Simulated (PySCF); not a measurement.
**C₂NF₃: charges calculation**

The run: charges calculation of C₂NF₃ (6 atoms in the cell). Method and program: Kohn-Sham DFT of a periodic cell in Gaussian orbitals, PBE, def2-svp (all-electron), no spin polarisation (PySCF 2.14.0).

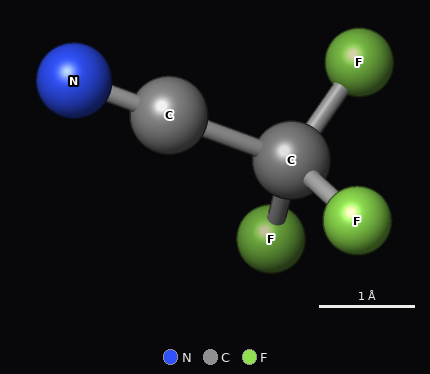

Figure 1. The input geometry (ball-and-stick view of the molecule without its box, seen at a tilt).

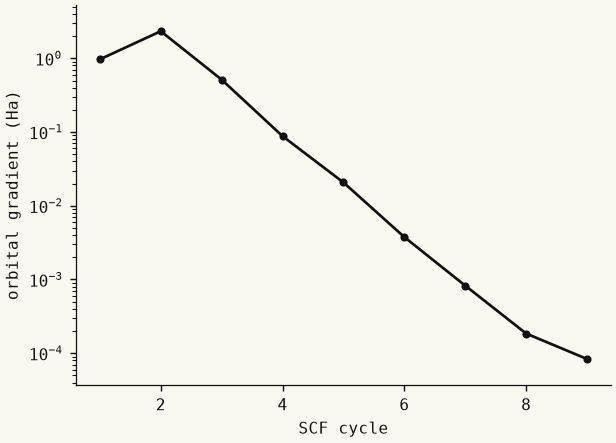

Figure 2. Convergence of the self-consistent field: orbital gradient against the SCF cycle. The residual comes down, with one marked jump up, by a factor of about 2.5, at step 2.

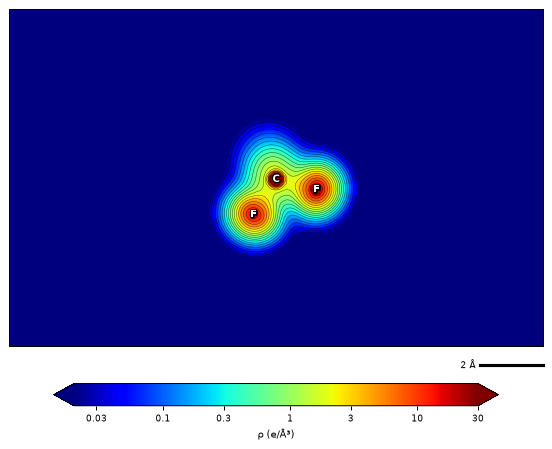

Figure 3. Total electron density on the (011̄) plane of the calculation cell, a cut from vacuum to vacuum. The section cuts through C and F sites. C–F (1.33 Å): ρ at the midpoint is about 2.5 e/Å³, with its minimum of 2 e/Å³ about 0.5 Å from C. The density dies away to nearly zero in the vacuum. The calculation treats all electrons.

These pictures come from the run below.

## The input
```python
import json
import numpy as np
from pyscf.pbc import gto, scf, dft, df
from pyscf.pbc.tools import pyscf_ase
from ase.io import read

atoms = read('POSCAR')
cell = pyscf_ase.cell_from_ase(atoms)
cell.basis = 'def2-svp'
cell.exp_to_discard = 0
cell.precision = 1e-08
cell.max_memory = 2520  # MB
cell.verbose = 4
cell.build()

res = {}
kpts = cell.make_kpts([1, 1, 1])
mf = dft.KRKS(cell, kpts, xc='pbe')
mf = mf.density_fit()
mf.with_df._cderi_to_save = 'cderi.h5'
mf.with_df.build(j_only=False)
mf.conv_tol = 1e-07
mf.max_cycle = 60

mf.kernel()
res.update(converged=bool(mf.converged), e_tot=mf.e_tot, nelec=cell.nelectron, nao=cell.nao, mesh=list(map(int, cell.mesh)), a=cell.lattice_vectors().tolist(), coords=cell.atom_coords().tolist(),
           mo_energy=[np.real(x).tolist() for x in mf.mo_energy], mo_occ=[np.real(x).tolist() for x in mf.mo_occ])
res.update(kpts=cell.get_scaled_kpts(kpts).tolist())
res['parts'] = {k: float(np.real(v)) for k, v in mf.scf_summary.items() if np.isscalar(v)}
json.dump(res, open('results.json', 'w'))
if not mf.converged:
    raise SystemExit('SCF not converged')

print('levels (eV)')
for i, kp in enumerate(res['kpts'][:40]):
    print('k %7.4f %7.4f %7.4f  ' % tuple(kp), ' '.join('%.3f' % (x * 27.211386) for x in res['mo_energy'][i][:28]))

# Mulliken populations
dm, s = np.asarray(mf.make_rdm1()), np.asarray(mf.get_ovlp())
sites = cell.aoslice_by_atom()[:, 2:]
tot = np.einsum('kij,kji->i', dm, s).real / len(kpts)
res['mulliken'] = [cell.atom_charge(i) - tot[a0:a1].sum() for i, (a0, a1) in enumerate(sites)]
print('Mulliken charges', np.round(res['mulliken'], 5))
res['meta_lowdin'] = mf.mulliken_meta()[1].tolist()

# density on a uniform mesh
grids = dft.gen_grid.UniformGrids(cell)
grids.mesh = [61, 61, 57]
grids.build()
ni = dft.numint.KNumInt()
rho = [ni.get_rho(cell, x, grids, kpts) for x in [dm]]
np.save('rho.npy', np.reshape(rho, (-1, *grids.mesh)))
res['done'] = True
json.dump(res, open('results.json', 'w'))
```

## File POSCAR
```
C2NF3
1.0
   12.0000000000      0.0000000000      0.0000000000
    0.0000000000     12.0000000000      0.0000000000
    0.0000000000      0.0000000000     11.0000000000
N C F
1 2 3
Direct
    0.5985041700      0.3792541700      0.5933181800
    0.5538458300      0.4537958300      0.5500727300
    0.4961291700      0.5501458300      0.4941636400
    0.4036625000      0.5166958300      0.4391545500
    0.5617875000      0.5985958300      0.4128636400
    0.4695625000      0.6242458300      0.5787818200
```

Run as:
```bash
OMP_NUM_THREADS=2 python -u run.py > log
```

## What the program printed
```
Discarded 0 diffused primitive functions, 0 contracted functions

PySCF version 2.14.0

[INPUT] verbose = 4
[INPUT] num. atoms = 6
[INPUT] num. electrons = 46
[INPUT] charge = 0
[INPUT] spin (= nelec alpha-beta = 2S) = 0
[INPUT] symmetry False subgroup None
[INPUT] Mole.unit = angstrom
[INPUT] Symbol           X                Y                Z      unit          X                Y                Z       unit  Magmom
[INPUT]  1 N      7.182050040000   4.551050040000   6.526499980000 AA   13.572107588522   8.600238154791  12.333297514179 Bohr   0.0
[INPUT]  2 C      6.646149960000   5.445549960000   6.050800030000 AA   12.559403207189  10.290598022036  11.434354891210 Bohr   0.0
[INPUT]  3 C      5.953550040000   6.601749960000   5.435800040000 AA   11.250579044493  12.475499367258  10.272173343500 Bohr   0.0
[INPUT]  4 F      4.843950000000   6.200349960000   4.830700050000 AA    9.153738861087  11.716963300858   9.128700084423 Bohr   0.0
[INPUT]  5 F      6.741450000000   7.183149960000   4.541500040000 AA   12.739494182449  13.574186136080   8.582191270301 Bohr   0.0
[INPUT]  6 F      5.634750000000   7.490949960000   6.366600020000 AA   10.648134280393  14.155843837222  12.031130382450 Bohr   0.0

nuclear repulsion = 99.5536806694718
number of shells = 36
number of NR pGTOs = 144
number of NR cGTOs = 84
basis = def2-svp
ecp = {}
lattice vectors  a1 [22.676713495, 0.000000000, 0.000000000]
                 a2 [0.000000000, 22.676713495, 0.000000000]
                 a3 [0.000000000, 0.000000000, 20.786987370]
dimension = 3
low_dim_ft_type = None
Cell volume = 10689.4
exp_to_discard = 0
rcut = 19.574911697432487 (nimgs = [1 1 1])
precision = 1e-08
pseudo = None
ke_cutoff = 195193.49970104988
    = [4513 4513 4137] mesh (84258978153 PWs)

******** <class 'pyscf.pbc.df.df.GDF'> ********
auxbasis = def2-universal-jfit
exp_to_discard = 0
len(kpts) = 1
Drop 0 primitive fitting functions
make aux basis, num shells = 90, num cGTOs = 294
auxcell.rcut 15.069934447113994

******** <class 'pyscf.pbc.df.rsdf_builder._RSGDFBuilder'> ********
mesh = [33 33 29] (31581 PWs)
ke_cutoff = 8.953703486089882
omega = 0.3636248880121176
exclude_d_aux = True
exclude_dd_block = True
j2c_eig_always = False
has_long_range = True

******** <class 'pyscf.pbc.dft.krks.KRKS'> ********
method = KRKS
initial guess = minao
damping factor = 0
level_shift factor = 0
DIIS = <class 'pyscf.scf.diis.CDIIS'>
diis_start_cycle = 1
diis_space = 8
diis_damp = 0
SCF conv_tol = 1e-07
SCF conv_tol_grad = None
SCF max_cycles = 60
direct_scf = True
direct_scf_tol = 1e-13

******** PBC SCF flags ********
N kpts = 1
Exchange divergence treatment (exxdiv) = ewald
    madelung (= occupied orbital energy shift) = 0.12847253351676374
    Total energy shift due to Ewald probe charge = -1/2 * Nelec*madelung = -2.95486827089
DF object = <pyscf.pbc.df.df.GDF object>
XC functionals = pbe
small_rho_cutoff = 0
radial grids:
    Treutler-Ahlrichs [JCP 102, 346 (1995); DOI:10.1063/1.469408] (M4) radial grids

becke partition: Becke, JCP 88, 2547 (1988); DOI:10.1063/1.454033
pruning grids: <function nwchem_prune>
grids dens level: 3
symmetrized grids: False
atomic radii adjust function: <function treutler_atomic_radii_adjust>
Set gradient conv threshold to 0.000316228

******** <class 'pyscf.pbc.df.rsdf_builder._RSNucBuilder'> ********
mesh = [41 41 39] (65559 PWs)
ke_cutoff = 15.35428177178112
omega = 0.49358133991954745
exclude_d_aux = False
exclude_dd_block = True
j2c_eig_always = False
has_long_range = True
tot grids = 84924
cell vol = 10689.3618  sum(weights) = 10671.7524
nelec by numeric integration = 45.99999800949644
init E= -430.818911676202
  HOMO = -0.3522275208  LUMO = -0.0383703609604  gap/eV = 8.54049
nelec by numeric integration = 46.00000074838105
cycle= 1 E= -429.531672905596  delta_E= 1.29  |g|= 0.969  |ddm|= 3.09
  HOMO = -0.236444159241  LUMO = -0.0394397424643  gap/eV = 5.36076
nelec by numeric integration = 46.00000204171866
cycle= 2 E= -428.660096697885  delta_E= 0.872  |g|= 2.33  |ddm|= 2.38
  HOMO = -0.336256612865  LUMO = -0.0433939940921  gap/eV = 7.96920
nelec by numeric integration = 46.000000983207514
cycle= 3 E= -429.647075150782  delta_E= -0.987  |g|= 0.513  |ddm|= 1.78
  HOMO = -0.318833788343  LUMO = -0.0411465438634  gap/eV = 7.55625
nelec by numeric integration = 46.000001061253805
cycle= 4 E= -429.702833240275  delta_E= -0.0558  |g|= 0.0879  |ddm|= 0.403
  HOMO = -0.332603678281  LUMO = -0.0498051054355  gap/eV = 7.69534
nelec by numeric integration = 46.000001087563234
cycle= 5 E= -429.704462204634  delta_E= -0.00163  |g|= 0.0207  |ddm|= 0.0769
  HOMO = -0.328817061036  LUMO = -0.0465000583738  gap/eV = 7.68224
nelec by numeric integration = 46.000001067885925
cycle= 6 E= -429.704566529444  delta_E= -0.000104  |g|= 0.00376  |ddm|= 0.0238
  HOMO = -0.32875720662  LUMO = -0.0463463851808  gap/eV = 7.68479
nelec by numeric integration = 46.0000010699125
cycle= 7 E= -429.704569661726  delta_E= -3.13e-06  |g|= 0.000825  |ddm|= 0.00425
  HOMO = -0.328831065067  LUMO = -0.0464157515009  gap/eV = 7.68491
nelec by numeric integration = 46.000001069499035
cycle= 8 E= -429.704569778368  delta_E= -1.17e-07  |g|= 0.000185  |ddm|= 0.000629
  HOMO = -0.328829166057  LUMO = -0.0464059629777  gap/eV = 7.68513
nelec by numeric integration = 46.000001069443876
cycle= 9 E= -429.704569784281  delta_E= -5.91e-09  |g|= 8.35e-05  |ddm|= 0.000158
  HOMO = -0.32883502148  LUMO = -0.0464045860765  gap/eV = 7.68532
nelec by numeric integration = 46.00000106942316
Extra cycle  E= -429.704569779698  delta_E= 4.58e-09  |g|= 0.000181  |ddm|= 0.000205
converged SCF energy = -429.704569779698
levels (eV)
k  0.0000  0.0000  0.0000   -661.712 -661.709 -661.708 -381.641 -276.946 -270.979 -33.433 -30.862 -30.862 -23.105 -18.928 -16.144 -15.219 -15.219 -11.603 -11.602 -10.759 -10.759 -10.626 -9.946 -9.086 -9.086 -8.948 -1.263 -1.263 1.984 4.216 4.759
Mulliken charges [ 0.04352 -0.2136   0.47176 -0.10055 -0.10052 -0.10061]
 ** Mulliken pop on meta-lowdin orthogonal AOs **
 ** Mulliken pop  **
pop of  0 N 1s            1.99988
pop of  0 N 2s            1.56658
pop of  0 N 3s            0.01848
pop of  0 N 2px           1.12007
pop of  0 N 2py           1.29790
pop of  0 N 2pz           1.09902
pop of  0 N 3px           0.00212
pop of  0 N 3py           0.00346
pop of  0 N 3pz           0.00196
pop of  0 N 3dxy          0.00385
pop of  0 N 3dyz          0.00335
pop of  0 N 3dz^2         0.00152
pop of  0 N 3dxz          0.00148
pop of  0 N 3dx2-y2       0.00256
pop of  1 C 1s            1.99980
pop of  1 C 2s            0.93297
pop of  1 C 3s            0.01279
pop of  1 C 2px           0.98412
pop of  1 C 2py           1.00267
pop of  1 C 2pz           0.98192
pop of  1 C 3px           0.00682
pop of  1 C 3py           0.01251
pop of  1 C 3pz           0.00614
pop of  1 C 3dxy          0.00136
pop of  1 C 3dyz          0.00133
pop of  1 C 3dz^2         0.00073
pop of  1 C 3dxz          0.00070
pop of  1 C 3dx2-y2       0.00126
pop of  2 C 1s            1.99983
pop of  2 C 2s            0.84323
pop of  2 C 3s            0.01917
pop of  2 C 2px           0.75498
pop of  2 C 2py           0.83642
pop of  2 C 2pz           0.74535
pop of  2 C 3px           0.02274
pop of  2 C 3py           0.02194
pop of  2 C 3pz           0.02283
pop of  2 C 3dxy          0.00572
pop of  2 C 3dyz          0.00606
pop of  2 C 3dz^2         0.00530
pop of  2 C 3dxz          0.00639
pop of  2 C 3dx2-y2       0.00504
pop of  3 F 1s            1.99994
pop of  3 F 2s            1.82552
pop of  3 F 3s            0.00522
pop of  3 F 2px           1.64532
pop of  3 F 2py           1.89190
pop of  3 F 2pz           1.83313
pop of  3 F 3px           0.00197
pop of  3 F 3py           0.00202
pop of  3 F 3pz           0.00182
pop of  3 F 3dxy          0.00123
pop of  3 F 3dyz          0.00044
pop of  3 F 3dz^2         0.00075
pop of  3 F 3dxz          0.00186
pop of  3 F 3dx2-y2       0.00141
pop of  4 F 1s            1.99994
pop of  4 F 2s            1.82555
pop of  4 F 3s            0.00522
pop of  4 F 2px           1.79191
pop of  4 F 2py           1.83936
pop of  4 F 2pz           1.73901
pop of  4 F 3px           0.00201
pop of  4 F 3py           0.00192
pop of  4 F 3pz           0.00189
pop of  4 F 3dxy          0.00099
pop of  4 F 3dyz          0.00123
pop of  4 F 3dz^2         0.00101
pop of  4 F 3dxz          0.00180
pop of  4 F 3dx2-y2       0.00067
pop of  5 F 1s            1.99994
pop of  5 F 2s            1.82558
pop of  5 F 3s            0.00522
pop of  5 F 2px           1.89156
pop of  5 F 2py           1.73890
pop of  5 F 2pz           1.73987
pop of  5 F 3px           0.00180
pop of  5 F 3py           0.00197
pop of  5 F 3pz           0.00205
pop of  5 F 3dxy          0.00076
pop of  5 F 3dyz          0.00224
pop of  5 F 3dz^2         0.00107
pop of  5 F 3dxz          0.00079
pop of  5 F 3dx2-y2       0.00084
 ** Mulliken atomic charges  **
charge of    0N =     -0.12224
charge of    1C =      0.05487
charge of    2C =      0.70501
charge of    3F =     -0.21255
charge of    4F =     -0.21251
charge of    5F =     -0.21259
```

## Key numbers

```csv
quantity,value
outcome,converged
electrons in bands,46
free energy,−11692.8570 eV
total energy,−11692.8570 eV
Fermi energy of the self-consistent step,−8.948 eV
gap on the k-point mesh,7.69 eV
hardware,"2 threads of Intel Xeon @ 2.50GHz (Skylake/Cascade Lake), 189 GiB of memory available, shared host"
wall time,34 s (CPU time 58 s)
peak memory,1.9 GiB
```
